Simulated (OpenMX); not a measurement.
**Ta: 7 runs along one coordinate**

System: Ta (Im-3m, 1 atom in the cell).
Method: Kohn-Sham DFT of a periodic cell, LDA, OpenMX 2013 LDA set, no spin polarisation (OpenMX 3.8.5).

The 7 runs differ only in the geometry, by an even scaling of the cell at fixed fractional positions. The structure derives from an entry of the Crystallography Open Database.

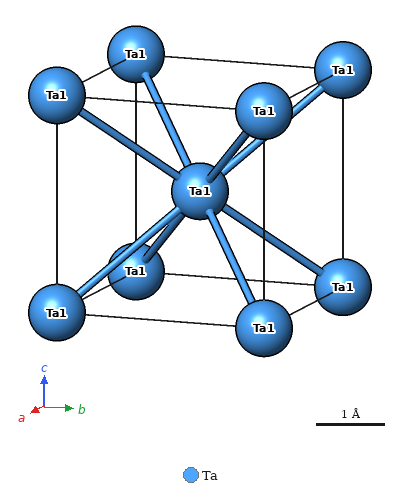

Figure 1. The structure of run 4 (ball-and-stick view of the cell 2 times as large as that of the calculation, set on its symmetry axes, seen slightly off an axis; atoms are numbered from 1 in the order of the input). An atom can appear more than once, as a periodic image.

### Input of run 4
```
System.CurrrentDirectory             ./
System.Name                          Ta
DATA.PATH                            ./DFT_DATA13
level.of.stdout                      1
level.of.fileout                     0
Species.Number                       1
<Definition.of.Atomic.Species
  Ta  Ta7.0-s3p2d2f1         Ta_CA13
Definition.of.Atomic.Species>

Atoms.Number                         1
Atoms.SpeciesAndCoordinates.Unit     FRAC
<Atoms.SpeciesAndCoordinates
    1  Ta    0.0000000000    0.0000000000    0.0000000000   6.500  6.500
Atoms.SpeciesAndCoordinates>

Atoms.UnitVectors.Unit               Ang
<Atoms.UnitVectors
    -1.6512800000    1.6512800000    1.6512800000
     1.6512800000   -1.6512800000    1.6512800000
     1.6512800000    1.6512800000   -1.6512800000
Atoms.UnitVectors>

scf.XcType                           LDA
scf.SpinPolarization                 off
scf.ElectronicTemperature            580.226
scf.energycutoff                     400.0
scf.maxIter                          100
scf.EigenvalueSolver                 band
scf.Kgrid                            11 11 11
scf.Mixing.Type                      rmm-diisk
scf.Init.Mixing.Weight               0.05
scf.Min.Mixing.Weight                0.001
scf.Max.Mixing.Weight                0.3
scf.Mixing.History                   25
scf.Mixing.StartPulay                8
scf.criterion                        1.0e-8
scf.stress.tensor                    on
MD.Type                              nomd
Band.dispersion                      on
Band.Nkpath                          6
<Band.kpath
   17   0.000000  0.000000  0.000000    0.500000 -0.500000  0.500000  G H
   12   0.500000 -0.500000  0.500000    0.000000  0.000000  0.500000  H N
   12   0.000000  0.000000  0.500000    0.000000  0.000000  0.000000  N G
   15   0.000000  0.000000  0.000000    0.250000  0.250000  0.250000  G P
   15   0.250000  0.250000  0.250000    0.500000 -0.500000  0.500000  P H
    9   0.250000  0.250000  0.250000    0.000000  0.000000  0.500000  P N
Band.kpath>
```

Command:
```bash
openmx Ta.dat -nt 1 > Ta.std
```

Run 5 has the same physical settings and fractional positions; its lattice vectors (Å) are:
```
  -1.662216    1.662216    1.662216
   1.662216   -1.662216    1.662216
   1.662216    1.662216   -1.662216
```

### Results, with one run withheld

```csv
run,volume per atom (Å³),"free energy per atom, from the lowest run given (meV)"
1,16.930,0.17
2,17.290,0.00
3,17.650,10.11
4,18.010,29.63
5,18.371,?
6,18.731,92.57
7,19.091,134.39
```

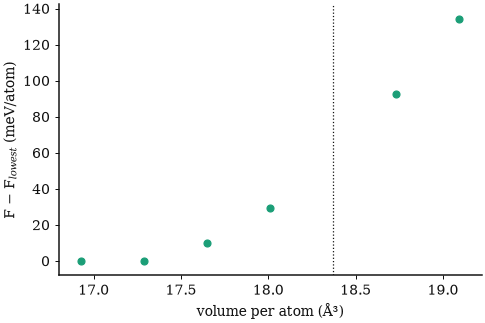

Figure 2. Free energy per atom of the runs given; the dotted line marks run 5.

What should run 5 give?

A cubic polynomial in V^(−2/3) (the Birch–Murnaghan form), fitted to the 6 runs given, misses them by at most 0.04 meV per atom. With x = V^(−2/3) − 0.14601 Å⁻², it reads F = 24.14 − 11114 x + 1.2079e+06 x² + 1.3466e+06 x³ (meV per atom). At run 5 it gives 57.42 meV per atom, and the run itself gives 57.48. The fit has its minimum at 17.115 Å³ per atom, where V d²F/dV² gives 231 GPa: the bulk modulus at this level, since symmetry fixes the shape and the positions.

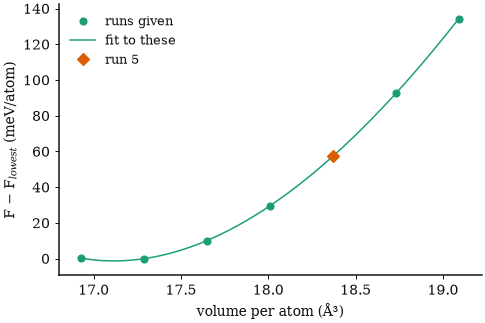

Figure 3. The fit and the withheld run.

### Some lines of the output (run 5)
```
[...]
  Cell_Volume =    123.970637038889 (Bohr^3)
        Total energy (Hartree) at MD = 1
   kloop=0
   kloop=1
   kloop=665
```

Notes: Spin–orbit coupling is left out, which matters for Ta. With a small basis of atomic orbitals these values can differ much from converged plane-wave results.

Wall time of the runs: LDA single point (6 runs), 88 s to 2.5 min each; LDA band structure, 2.8 min. They ran on one thread of Intel Xeon 6975P-C (Granite Rapids). Each time covers all that its run computed. The hosts were shared with other jobs.
